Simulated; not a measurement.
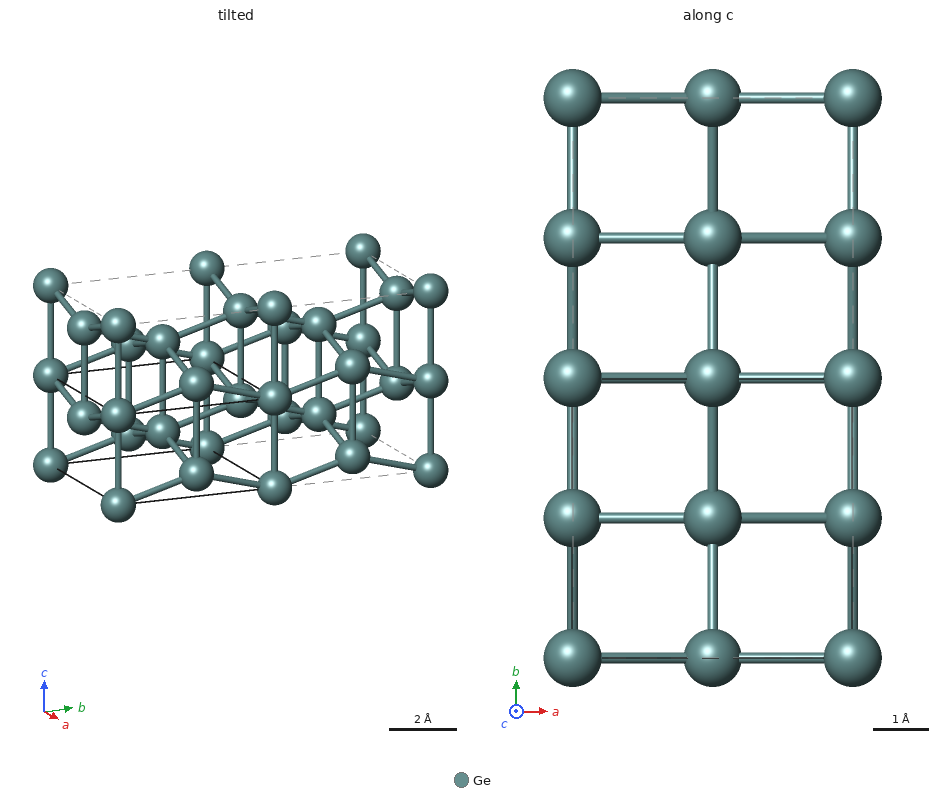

The image is a ball-and-stick drawing of a crystal, viewed slightly off an axis and along the c axis. Shown are 1×2×2 repeats of the drawn cell (a repeat of the simulation cell), one of them outlined in solid lines. Cell: a = 5.128 Å, b = 5.124 Å, c = 2.794 Å, α = 90.00°, β = 90.00°, γ = 90.00°.

- The element is germanium.
- Within 0.01 Å the space group is I4_1/amd (No. 141), body-centred tetragonal: β-tin type.
- The cell holds four atoms.
- Ge bonds to six Ge at about 2.7 to 2.8 Å.
- The bonds build a three-dimensional framework.

The cell started as a structure listed in the Materials Project. Earlier steps of the study may have refined or changed the cell and positions. A calculation with the program used it as input.

Timing: a run of the PBEsol single point behind this (2 atoms in its input) took 8 s on one thread of Intel Xeon 6975P-C (Granite Rapids), with a peak memory of 0.54 GiB. The host was shared, and the program was a development build.
